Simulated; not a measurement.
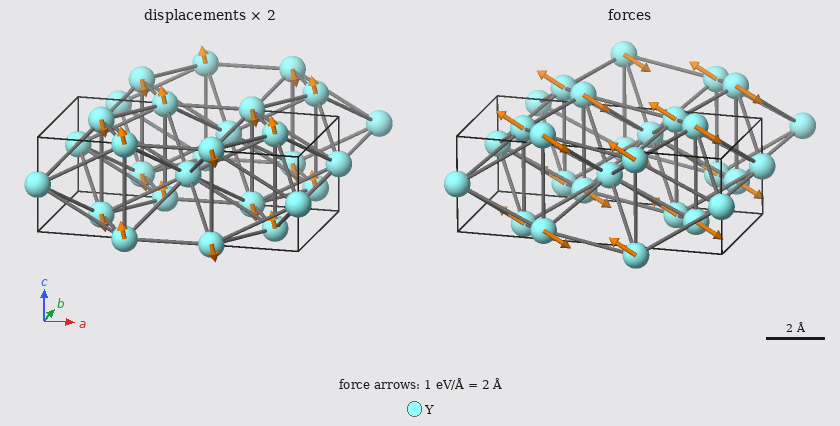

Left: a symmetric starting cell of Y (made from another compound by putting Y in place of Sc), with orange arrows for the displacements applied to it (without the part that the change of the cell carries along). Right: the displaced structure with the computed forces. Besides, the cell is strained by +2.2 % along [1 0 −2], +0.2 % along b, +0.1 % along [1 0 3] (volume +2.5 %). A ball-and-stick model of the conventional cell (2 times the calculation's cell), repeated 1 × 2 × 1 with one cell outlined, seen slightly off an axis. Lengths and directions refer to the drawn axes.

Computed with DFT PBEsol, scalar-relativistic, plane waves, PAW. Set-up: plane-wave cutoff 420 eV; k-point mesh 10 × 10 × 12; occupations gaussian; smearing width 0.1 eV; no spin polarisation.

Q: How do the forces relate to the distortion?

A: Atoms are displaced by 0.33 Å relative to the cell. No relaxation follows. The starting cell wasn't computed here and needn't be at equilibrium, so the pressure needn't be due to the change alone. The pressure is 2.2 GPa (not all of it need come from the change, since the unchanged cell can be under pressure at this level too). The principal stresses (compression positive) are 3.9 GPa along b, 2.0 GPa along [1 0 2], 0.7 GPa roughly along [−1 0 3]. The largest forces, 0.57 eV/Å, act on 2 Y atoms of the calculation's cell. The forces point partly back along the displacements (cosine −0.68). Some distances before and after: Y–Y 3.145 → 3.404 Å, Y–Y 3.539 → 3.776 Å, Y–Y 3.589 → 3.451 Å, Y–Y 3.569 → 3.684 Å. The space group stays C2/m (No. 12).

The PBEsol single point behind this (3 atoms in its input) took 47 s (wall time) on one thread (processor not recorded). Launch command: `dft run input.yaml --threads 1 --pin off --max-ram 1331MiB --backend cpu --events-out ev --progress --plain --runs-dir out`. The program was a development build.
